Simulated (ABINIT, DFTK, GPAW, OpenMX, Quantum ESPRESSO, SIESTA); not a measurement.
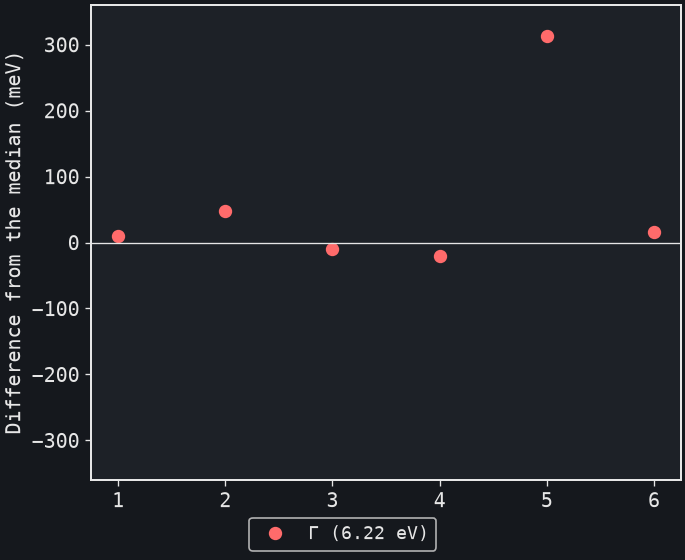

Lowest conduction level at Γ, counted from the valence-band top at Γ, for corundum-type Al$_{2}$O$_{3}$, space group R-3c (No. 167), 10 atoms in the primitive cell; a = 4.760 Å, c = 12.996 Å (hexagonal axes). Six programs ran PBE (no spin polarisation, no spin-orbit coupling) on the same cell and 7×7×7 k mesh. The plot shows each result less the median of the plane-wave runs, which the legend gives. The cell is at 7 GPa in ABINIT.

### The programs are ABINIT, DFTK, GPAW, OpenMX, Quantum ESPRESSO and SIESTA. Which number lies farthest out, and which program is it likely to be?

Number 5, off by +314 meV at Γ; it is OpenMX (local basis). The numbers: 1 GPAW; 2 DFTK; 3 Quantum ESPRESSO; 4 ABINIT; 5 OpenMX; 6 SIESTA.

The plane-wave programs (ABINIT, Quantum ESPRESSO, GPAW and DFTK) agree within 68 meV at this point.

```csv
program,kind,valence electrons,Γ (eV)
GPAW,plane waves,48,6.230
DFTK,plane waves,48,6.268
Quantum ESPRESSO,plane waves,48,6.211
ABINIT,plane waves,48,6.200
OpenMX,local basis,48,6.534
SIESTA,local basis,48,6.236
```

Settings. GPAW PAW data sets (gpaw-data 1.2.1), 800 eV cutoff, Fermi-Dirac smearing of 0.05 eV (GPAW). dojo.nc.sr.pbe.v0_4_1.standard.upf (PBE), 1143 eV cutoff, Fermi-Dirac smearing of 0.05 eV (DFTK). SSSP 1.3 efficiency PBE, 748 eV cutoff, Fermi-Dirac smearing of 0.05 eV (Quantum ESPRESSO 7.5). JTH PAW PBE v2.0, 626 eV cutoff, Fermi-Dirac smearing of 0.05 eV (ABINIT 10.8.3 (patched build)). OpenMX 2013 PBE set, Al7.0-s2p2d1, O6.0-s2p2d1, grid cutoff 400 Ry, Fermi-Dirac smearing of 0.05 eV (OpenMX). PseudoDojo 0.4 standard (PBE files), DZP (energy shift 0.003 Ry) basis, Fermi-Dirac smearing of 0.05 eV (SIESTA).

LDA, GGA and most meta-GGA functionals understate gaps. SIESTA and OpenMX: the basis of atomic orbitals isn't converged, which shifts gaps and empty levels.

Wall time of the runs with 10 atoms in the input: PBE single point in Quantum ESPRESSO, 2.9 min. They ran on one thread of various Arm Neoverse and Intel Xeon processors. The hosts were shared with other jobs.
